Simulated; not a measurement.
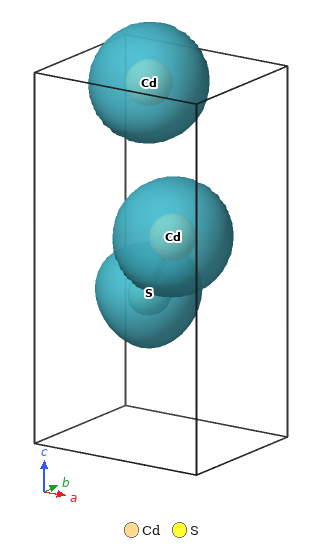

Figure. Cd$_{2}$S. Isosurface of the valence pseudo-density at 0.8 e/Å³ (cyan), seen slightly off an axis. Sticks mark near contacts.

Space group P3m1; a cell that goes back to a database of computed crystals (as listed there, or changed since), not necessarily the ambient phase.

Method: Kohn-Sham DFT of a periodic cell, PBE, built-in PAW.

> How is the density connected at this value?

At this value the density breaks into separate islands; it holds about 75 % of the electrons treated as valence (semicore included). It bridges none of the near contacts. It is pinched off along the shortest Cd–S (2.55 Å) and Cd–S (2.64 Å) contacts. On the grid the lowest density along these lines, outside the cores, is 0.4 e/Å³ (Cd–S, 2.55 Å) and 0.34 e/Å³ (Cd–S, 2.64 Å).

> Does the calculation make it a metal, or give it a gap?

It is gapped, with a Kohn–Sham gap of 0.27 eV on the k-point mesh, an upper bound to the gap of this method.

The PBE single point behind this (3 atoms in its input) needed 8.2 s on 2 threads of Arm Neoverse N1, with a peak memory of 0.4 GiB. Command: `dft run input.yaml --threads 2 --pin off --max-ram 5120MiB --backend cpu --events-out ev --progress --plain --runs-dir out`. The host was shared with other jobs. The program was a development build.
